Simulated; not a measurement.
# Run report: SiO2, single-point calculation (part 1 of 2)

System: SiO2 (slab, 24 atoms in the cell).
Method: DFT PBE, scalar-relativistic, plane waves, PAW, no spin polarisation.

The structure derives from an entry of the Crystallography Open Database. It belongs to a series of runs on one base structure; here: (1 1 0) slab cut from the bulk.

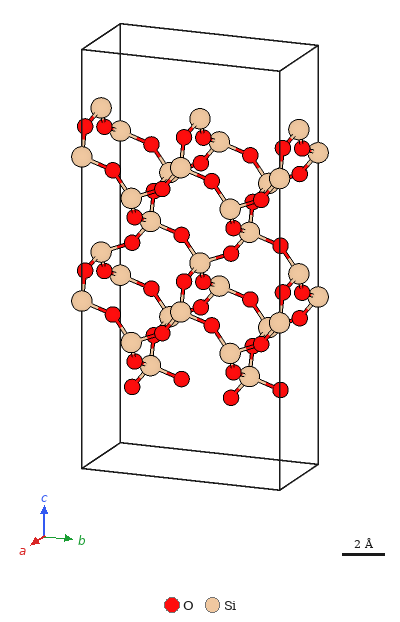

Figure 1. The structure as given in the input (ball-and-stick view of the 1 × 2 repeat of the cell, with the vacuum cut short, seen slightly off an axis). An atom can appear more than once, as a periodic image. Near neighbours in the periodic cell (some may lie outside the picture): O has 1 Si at 1.63 Å; Si has 4 O at 1.63 Å; O has 2 Si at 1.63 Å; Si has 2 O at 1.63 Å.

### Input file
```yaml
crystal:
  lattice:
    - [5.123051209, 0.0, 0.0]
    - [0.1908146745, 5.1194964059, 0.0]
    - [0.0, 0.0, 28.6562019935]
  atoms:
    - { symbol: O, position: [0.4539943699, 0.2960056301, 0.2617234483] }
    - { symbol: O, position: [0.4539943699, 0.7960056301, 0.284549124] }
    - { symbol: Si, position: [0.5, 0.5, 0.3041456372] }
    - { symbol: O, position: [0.7960056301, 0.4539943699, 0.3237421503] }
    - { symbol: O, position: [0.2960056301, 0.4539943699, 0.3465678261] }
    - { symbol: Si, position: [0.0, 0.5, 0.3661643393] }
    - { symbol: O, position: [0.9539943699, 0.7960056301, 0.3857608524] }
    - { symbol: O, position: [0.9539943699, 0.2960056301, 0.4085865282] }
    - { symbol: Si, position: [0.0, 0.0, 0.4281830413] }
    - { symbol: O, position: [0.2960056301, 0.9539943699, 0.4477795545] }
    - { symbol: O, position: [0.7960056301, 0.9539943699, 0.4706052302] }
    - { symbol: Si, position: [0.5, 0.0, 0.4902017434] }
    - { symbol: O, position: [0.4539943699, 0.2960056301, 0.5097982566] }
    - { symbol: O, position: [0.4539943699, 0.7960056301, 0.5326239323] }
    - { symbol: Si, position: [0.5, 0.5, 0.5522204455] }
    - { symbol: O, position: [0.7960056301, 0.4539943699, 0.5718169587] }
    - { symbol: O, position: [0.2960056301, 0.4539943699, 0.5946426344] }
    - { symbol: Si, position: [0.0, 0.5, 0.6142391476] }
    - { symbol: O, position: [0.9539943699, 0.7960056301, 0.6338356607] }
    - { symbol: O, position: [0.9539943699, 0.2960056301, 0.6566613365] }
    - { symbol: Si, position: [0.0, 0.0, 0.6762578497] }
    - { symbol: O, position: [0.2960056301, 0.9539943699, 0.6958543628] }
    - { symbol: O, position: [0.7960056301, 0.9539943699, 0.7186800386] }
    - { symbol: Si, position: [0.5, 0.0, 0.7382765517] }
basis:
  ecutwfc: 420
kpoints:
  mp_grid: { grid: [5, 5, 1] }
hamiltonian:
  xc: pbe
scf:
  occupations: { method: gaussian, width: 0.05 }
output:
  forces: true
  stress: true
  eigenvalues: true
  write_density: true
  write_potential: true
  elf: true
  volumetric_format: npy
efield:
  axis: 3
  dipole_correction: true
  ramp_width: 0.04
```

Machine: 2 threads of Arm Neoverse V2, 24 GiB of memory available, shared host.

Launch command:
```bash
dft run input.yaml --threads 2 --pin off --max-ram 5120MiB --backend cpu --events-out ev --progress --plain --runs-dir out
```

### What the program printed
```
Engine: dft, aarch64-unknown-linux-gnu
Pseudopotentials: kind: paw
Pseudopotential: O, paw, valence charge 6, recommended cutoff 420 eV (normal), O.paw
Pseudopotential: Si, paw, valence charge 4, recommended cutoff 420 eV (normal), Si.paw
Functional definition: PBE
  parameter kappa = 0.804
  parameter beta = 0.06672455060314922
  exchange = pbe_x(kappa = kappa, mu = beta*pi^2/3)
  correlation = pbe_c(beta = beta)
Crystal: 24 atoms, lattice volume = 751.579 Å³
Basis set: ecut = 420 eV, 14745 PW (Γ), exchange–correlation on 72×72×384 points (8 copies of the dense FFT grid, shifted against one another)
Bands: 88, of which v1, the nominal top of the filled ones, is band 64 counted from 1 (63 counted from 0)
Symmetry: 1 space group operations
Space group: P1 (ITA 1), of the structure as read, at distance tolerance 9.1e-5 Å
k-points: 13 of 25 (time reversal used)
Non-local potential: O, projectors of the file, l = 0: 2, l = 1: 2, l = 2: 1
Non-local potential: Si, projectors of the file, l = 0: 2, l = 1: 2, l = 2: 2
PAW form: soft (Blöchl's): semilocal exchange-correlation on the pseudo side does not see the compensation charge
PAW one-centre angular grid: O, 110 points (default); XC on 64 Gauss nodes
PAW one-centre angular grid: Si, 110 points (default); XC on 64 Gauss nodes
Initial density: superposition of atomic densities (neutral atoms: chi_scale 0, normalization atom), corrected by the library's trained network
Initial wavefunctions: pseudopotential atomic-orbital guess
Functional: x = pbe(κ = 0.804, μ = 0.2195149727645171), c = pbe(β = 0.06672455060314922)
SCF iter   1: F=—  HF=-14182.769466 eV  |F-HF|=—  |Δ(HF+E_count)|=         —  Δρ=6.55e-3  dr2=7.86e-1  ethr=1.77e-3  p=0.582 e·Å  D=1.40e-1 V/Å  ΔV_dip=-4.01 eV  dr2_dipole=1.78e-1  V_vac-E_F(+/−)=5.04/9.06 eV  ⟨swp⟩=7.5  Hψ=5919  notcnv=0  defer=179
efield: sawtooth ramp at fractional position 0.9800 (placed from the atoms, in the widest stretch of the axis that holds none; the zero of the levels goes with the place), width 0.0400; the density the first Hamiltonian is built on has a dipole p = 0.582 e·Å; the dipole correction subtracts the counter field D = 1.40e-1 V/Å, which shifts the + side's vacuum level by -4.01 eV against the − side's; the planar-averaged density in the ramp window peaks in size at 6.6e-6 e/Å³
preconditioner: auto → LDOS  [metal: Δε(μ)=0.014 eV  Ē_g=15.030 eV  σ=0.050 eV  W_gap=0.16  n_scr=118 (ndim 8)  ℏωp=15.3 eV  f_vac=0.550  D(μ)=15.37/eV (n_scr^D=100)  β→1.0]
SCF iter   2: F=—  HF=-14187.962935 eV  |F-HF|=—  |Δ(HF+E_count)|=    5.19e0  Δρ=3.72e-2  dr2=1.02e2  ethr=6.14e-4  p=-0.023 e·Å  D=-5.42e-3 V/Å  ΔV_dip=0.16 eV  dr2_dipole=8.84e1  V_vac-E_F(+/−)=7.72/7.56 eV  ⟨swp⟩=4.5  Hψ=2166  notcnv=0  defer=241  recentre
preconditioner: auto → Resta (q_TF=auto, 2.031 Å⁻¹)  ε∞=2.0  [insulator: Δε(μ)=2.077 eV  Ē_g=15.559 eV  σ=0.050 eV  W_gap=1.00  n_scr=118 (ndim 8)  ℏωp=15.3 eV  f_vac=0.548  D(μ)=0.00/eV (n_scr^D=0)  ε∞_Penn≈2.0  vacuum switching on, ρ_ref=1.8e-2 e/Å³  β→0.5]
SCF iter   3: F=—  HF=-14182.748821 eV  |F-HF|=—  |Δ(HF+E_count)|=    5.21e0  Δρ=5.06e-3  dr2=5.60e-1  ethr=6.14e-4  p=0.586 e·Å  D=1.41e-1 V/Å  ΔV_dip=-4.05 eV  dr2_dipole=1.61e-1  V_vac-E_F(+/−)=5.02/9.07 eV  ⟨swp⟩=3.6  Hψ=1972  notcnv=0  defer=245
SCF iter   4: F=—  HF=-14182.720908 eV  |F-HF|=—  |Δ(HF+E_count)|=   2.79e-2  Δρ=6.97e-3  dr2=7.82e-1  ethr=4.37e-4  p=0.582 e·Å  D=1.40e-1 V/Å  ΔV_dip=-4.02 eV  dr2_dipole=1.79e-1  V_vac-E_F(+/−)=5.10/9.12 eV  ⟨swp⟩=2.0  Hψ=1342  notcnv=0  defer=243
SCF iter   5: F=—  HF=-14182.665187 eV  |F-HF|=—  |Δ(HF+E_count)|=   5.57e-2  Δρ=3.25e-3  dr2=2.88e-1  ethr=4.37e-4  p=0.566 e·Å  D=1.36e-1 V/Å  ΔV_dip=-3.91 eV  dr2_dipole=1.33e-1  V_vac-E_F(+/−)=5.24/9.15 eV  ⟨swp⟩=1.6  Hψ=1338  notcnv=0  defer=243
SCF iter   6: F=—  HF=-14182.607215 eV  |F-HF|=—  |Δ(HF+E_count)|=   5.80e-2  Δρ=2.18e-3  dr2=1.31e-1  ethr=2.25e-4  p=0.516 e·Å  D=1.24e-1 V/Å  ΔV_dip=-3.56 eV  dr2_dipole=9.11e-2  V_vac-E_F(+/−)=5.64/9.21 eV  ⟨swp⟩=2.0  Hψ=1055  notcnv=0  defer=243
SCF iter   7: F=—  HF=-14182.589282 eV  |F-HF|=—  |Δ(HF+E_count)|=   1.79e-2  Δρ=9.04e-3  dr2=5.60e0  ethr=1.02e-4  p=0.398 e·Å  D=9.57e-2 V/Å  ΔV_dip=-2.74 eV  dr2_dipole=4.86e0  V_vac-E_F(+/−)=6.46/9.21 eV  ⟨swp⟩=2.4  Hψ=1382  notcnv=0  defer=243  recentre
SCF iter   8: F=—  HF=-14182.567917 eV  |F-HF|=—  |Δ(HF+E_count)|=   2.14e-2  Δρ=2.19e-3  dr2=6.07e-2  ethr=1.02e-4  p=0.424 e·Å  D=1.02e-1 V/Å  ΔV_dip=-2.92 eV  dr2_dipole=4.09e-2  V_vac-E_F(+/−)=6.32/9.24 eV  ⟨swp⟩=2.0  Hψ=914  notcnv=0  defer=243
SCF iter   9: F=—  HF=-14182.572347 eV  |F-HF|=—  |Δ(HF+E_count)|=   4.43e-3  Δρ=1.34e-3  dr2=5.88e-2  ethr=4.75e-5  p=0.440 e·Å  D=1.06e-1 V/Å  ΔV_dip=-3.04 eV  dr2_dipole=4.79e-2  V_vac-E_F(+/−)=6.21/9.25 eV  ⟨swp⟩=1.1  Hψ=1163  notcnv=0  defer=242
SCF iter  10: F=—  HF=-14182.571896 eV  |F-HF|=—  |Δ(HF+E_count)|=   4.51e-4  Δρ=1.02e-3  dr2=6.03e-2  ethr=4.59e-5  p=0.439 e·Å  D=1.06e-1 V/Å  ΔV_dip=-3.03 eV  dr2_dipole=5.11e-2  V_vac-E_F(+/−)=6.22/9.25 eV  ⟨swp⟩=1.2  Hψ=1068  notcnv=0  defer=240
SCF iter  11: F=—  HF=-14182.570765 eV  |F-HF|=—  |Δ(HF+E_count)|=   1.13e-3  Δρ=8.93e-4  dr2=5.60e-2  ethr=4.59e-5  p=0.437 e·Å  D=1.05e-1 V/Å  ΔV_dip=-3.01 eV  dr2_dipole=4.84e-2  V_vac-E_F(+/−)=6.24/9.25 eV  ⟨swp⟩=1.0  Hψ=902  notcnv=0  defer=240
SCF iter  12: F=—  HF=-14182.567394 eV  |F-HF|=—  |Δ(HF+E_count)|=   3.37e-3  Δρ=8.63e-4  dr2=5.14e-2  ethr=4.38e-5  p=0.427 e·Å  D=1.03e-1 V/Å  ΔV_dip=-2.94 eV  dr2_dipole=4.46e-2  V_vac-E_F(+/−)=6.31/9.25 eV  ⟨swp⟩=1.0  Hψ=902  notcnv=0  defer=240
SCF iter  13: F=—  HF=-14182.566064 eV  |F-HF|=—  |Δ(HF+E_count)|=   1.33e-3  Δρ=8.64e-4  dr2=4.22e-2  ethr=4.01e-5  p=0.422 e·Å  D=1.02e-1 V/Å  ΔV_dip=-2.91 eV  dr2_dipole=3.63e-2  V_vac-E_F(+/−)=6.34/9.25 eV  ⟨swp⟩=1.0  Hψ=902  notcnv=0  defer=240
SCF iter  14: F=—  HF=-14182.565228 eV  |F-HF|=—  |Δ(HF+E_count)|=   8.36e-4  Δρ=4.96e-4  dr2=1.61e-2  ethr=3.29e-5  p=0.419 e·Å  D=1.01e-1 V/Å  ΔV_dip=-2.89 eV  dr2_dipole=1.37e-2  V_vac-E_F(+/−)=6.36/9.25 eV  ⟨swp⟩=1.0  Hψ=902  notcnv=0  defer=240
SCF iter  15: F=—  HF=-14182.568655 eV  |F-HF|=—  |Δ(HF+E_count)|=   3.43e-3  Δρ=3.22e-3  dr2=7.16e-1  ethr=1.26e-5  p=0.409 e·Å  D=9.85e-2 V/Å  ΔV_dip=-2.82 eV  dr2_dipole=6.19e-1  V_vac-E_F(+/−)=6.42/9.24 eV  ⟨swp⟩=1.0  Hψ=902  notcnv=0  defer=240  recentre
SCF iter  16: F=—  HF=-14182.565003 eV  |F-HF|=—  |Δ(HF+E_count)|=   3.65e-3  Δρ=7.88e-5  dr2=4.17e-4  ethr=1.26e-5  p=0.417 e·Å  D=1.00e-1 V/Å  ΔV_dip=-2.87 eV  dr2_dipole=3.65e-4  V_vac-E_F(+/−)=6.38/9.25 eV  ⟨swp⟩=1.0  Hψ=1163  notcnv=0  defer=240
SCF iter  17: F=—  HF=-14182.565015 eV  |F-HF|=—  |Δ(HF+E_count)|=   1.27e-5  Δρ=1.52e-4  dr2=1.61e-3  ethr=3.26e-7  p=0.416 e·Å  D=1.00e-1 V/Å  ΔV_dip=-2.87 eV  dr2_dipole=1.40e-3  V_vac-E_F(+/−)=6.38/9.25 eV  ⟨swp⟩=1.1  Hψ=967  notcnv=0  defer=240
SCF iter  18: F=—  HF=-14182.565040 eV  |F-HF|=—  |Δ(HF+E_count)|=   2.48e-5  Δρ=2.21e-4  dr2=3.46e-3  ethr=3.26e-7  p=0.417 e·Å  D=1.00e-1 V/Å  ΔV_dip=-2.88 eV  dr2_dipole=3.01e-3  V_vac-E_F(+/−)=6.37/9.25 eV  ⟨swp⟩=1.0  Hψ=900  notcnv=0  defer=240
SCF iter  19: F=—  HF=-14182.564998 eV  |F-HF|=—  |Δ(HF+E_count)|=   4.17e-5  Δρ=7.97e-6  dr2=3.51e-6  ethr=3.26e-7  p=0.416 e·Å  D=1.00e-1 V/Å  ΔV_dip=-2.87 eV  dr2_dipole=2.92e-6  V_vac-E_F(+/−)=6.38/9.25 eV  ⟨swp⟩=1.0  Hψ=933  notcnv=0  defer=240
SCF iter  20: F=—  HF=-14182.566179 eV  |F-HF|=—  |Δ(HF+E_count)|=   1.18e-3  Δρ=3.93e-6  dr2=5.50e-7  ethr=2.74e-9  p=0.416 e·Å  D=1.00e-1 V/Å  ΔV_dip=-2.87 eV  dr2_dipole=4.62e-7  V_vac-E_F(+/−)=6.38/9.25 eV  ⟨swp⟩=2.0  Hψ=1582  notcnv=0  defer=240
SCF iter  21: F=—  HF=-14182.566179 eV  |F-HF|=—  |Δ(HF+E_count)|=   2.98e-8  Δρ=5.23e-6  dr2=1.46e-6  ethr=4.30e-10  p=0.416 e·Å  D=1.00e-1 V/Å  ΔV_dip=-2.87 eV  dr2_dipole=1.26e-6  V_vac-E_F(+/−)=6.38/9.25 eV  ⟨swp⟩=1.0  Hψ=900  notcnv=0  defer=240  recentre
SCF iter  22: F=—  HF=-14182.566179 eV  |F-HF|=—  |Δ(HF+E_count)|=   3.29e-9  Δρ=4.92e-6  dr2=6.33e-7  ethr=4.30e-10  p=0.416 e·Å  D=1.00e-1 V/Å  ΔV_dip=-2.87 eV  dr2_dipole=3.53e-7  V_vac-E_F(+/−)=6.38/9.25 eV  ⟨swp⟩=1.0  Hψ=900  notcnv=0  defer=240
SCF iter  23: F=-14182.566179 eV  HF=-14182.566179 eV  |F-HF|=5.10e-8  |Δ(HF+E_count)|=   1.44e-8  Δρ=9.96e-7  dr2=2.99e-8  ethr=7.81e-11  p=0.416 e·Å  D=1.00e-1 V/Å  ΔV_dip=-2.87 eV  dr2_dipole=2.38e-8  V_vac-E_F(+/−)=6.38/9.25 eV  ⟨swp⟩=23.5  Hψ=11495  notcnv=0
SCF 1 converged in 23 iterations: F = -14182.566179 eV  dr2 = 2.99e-8
  greatest PAW one-centre occupation: 0.883 electrons in one spin orbital (limit 2), on the O atom at site 0 (counted from 0), in its partial waves of l = 0
```

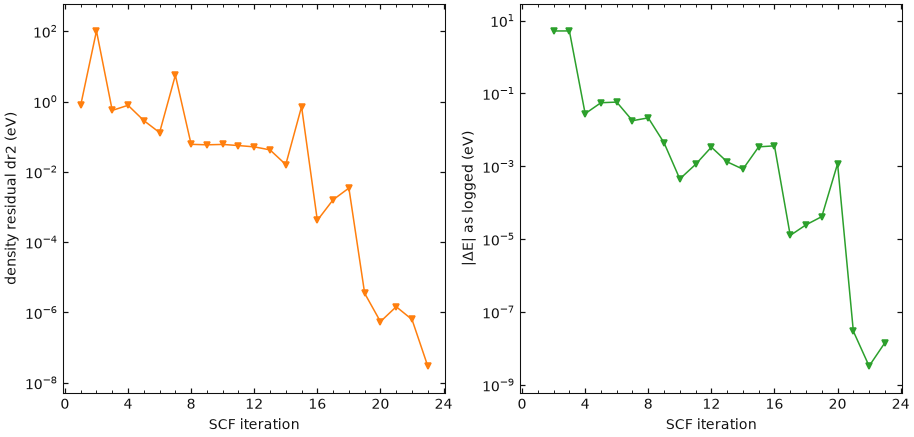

Figure 2. Convergence of the self-consistent field: density residual dr2 and size of the energy change against the SCF iteration. The residual falls unevenly and jumps up by a factor of two or more 6 times on the way down.

```
WARN: The output density's exchange-correlation potential varies sharply where the density is thin. Do not read a vacuum level from v_tot or v_xc, or from such a field of the output density. On a cell that repeats whose density bears no net charge and no dipole along the vacuum's axis use v_es (v_loc + v_h of the components); under efield.dipole_correction with no amplitude use v_es + v_field, which holds any external_charges[].barrier, or the levels of the report's work_function block, which leave it out; under a non-zero efield.amplitude the vacuum is tilted and has no level; on a cell that repeats and bears such a dipole with no correction it is tilted too, and efield.dipole_correction with no amplitude gives each side of its ramp a level where efield: is served; in a cell that repeats whose density bears a net charge (total_charge, or a fill off its count) it is curved and has none; of a slab under crystal.periodic whose density bears no net charge use v_es, which has a level on each side, short of where the two are joined; of another it falls or rises all the way out and has none; of a slab beside external_charges read slab_vacuum_level instead, which it has where they leave it neutral. The grid or the basis barely resolves most such structure, and the values can differ between equally converged runs; as a rule a tighter scf.convergence.dr2_threshold does not remove it. Where the density itself ripples (under the LDA too) a higher basis.ecutwfc lessens it. The files hold the spikes' plane waves up to the density's cutoff. Files: v_tot_of_output_density and the like, and their columns of v_z.tsv (output.write_potential); v_xc_of_output_density and the like, and their columns of v_comp_z.tsv (output.write_potential_components). Measured: with its Gaussian average of σ = 0.25 Å subtracted twice, the exchange-correlation potential is over 0.1 eV at 1150 of the grid points where the equally averaged density (valence and model cores) is under 1e-3 e/Å³, and 1.26 eV at the most among them, at an averaged density of 9.4e-4 e/Å³. The input density's (outcome.potential() and, of a run that writes arrays, v_tot and v_xc) is over 0.1 eV, so measured, at 1137 points of its own thin density, 1.26 eV at the most. See output.write_potential in the manual, Limitations
SCF converged after 23 iterations
Free energy (F): -14182.566179 eV
Harris-Foulkes:  -14182.566179 eV  (|F-HF|=5.10e-8)
```

Cost: the PBE single point behind this (24 atoms in its input) took 89 s of wall time on 2 threads of Arm Neoverse V2. The machine was shared, so the time is rough. The program was a development build.
